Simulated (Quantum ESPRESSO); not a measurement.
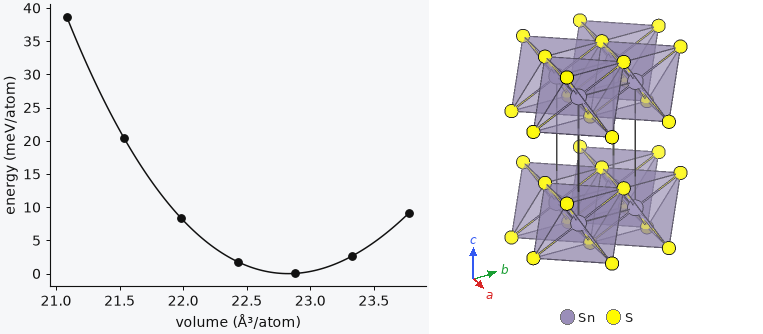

The picture above shows the energy against volume for SnS₂, space group P-3m1 (No. 164). The conventional cell is drawn beside the plot.

Starting cell:
```
CELL_PARAMETERS angstrom
3.63900 0.00000 0.00000
-1.81950 3.15147 0.00000
0.00000 0.00000 5.86800
ATOMIC_POSITIONS crystal
Sn 0.00000 0.00000 0.00000
S 0.66667 0.33333 0.75000
S 0.33333 0.66667 0.25000
```

Method: plane-wave DFT, no spin polarisation; energies at scaled volumes of the given cell, shape and fractions fixed, counted from the fit's minimum, third-order Birch-Murnaghan fit (Quantum ESPRESSO 7.5). Level: PBEsol.

k mesh 8×8×5; occupations Fermi–Dirac; smearing width 0.05 eV; potentials PseudoDojo 0.4.1 SR PBEsol standard; wave cutoff 979.6 eV; density cutoff 3918 eV.

From this curve and the settings, what does the calculation give for the pressure at the same points?

The pressure falls from 7.65 GPa at volume 21.09 Å³/atom to −2.98 GPa at 23.78 Å³/atom, and changes sign near 22.83 Å³/atom.

| volume (Å³/atom) | pressure (GPa) |
| --- | --- |
| 21.09 | 7.65 |
| 21.53 | 5.35 |
| 21.98 | 3.29 |
| 22.43 | 1.45 |
| 22.88 | −0.20 |
| 23.33 | −1.66 |
| 23.78 | −2.98 |

Limits of the calculation: shape and atomic fractions are frozen while scaling, which makes layered, chain and framework solids too stiff.

Cost: the PBEsol equation of state behind this (3 atoms in its input) took 7 min on one thread of Arm Neoverse V1. The command was `OMP_NUM_THREADS=1 pw.x -in pw.in > pw.out`. The host was shared with other jobs.
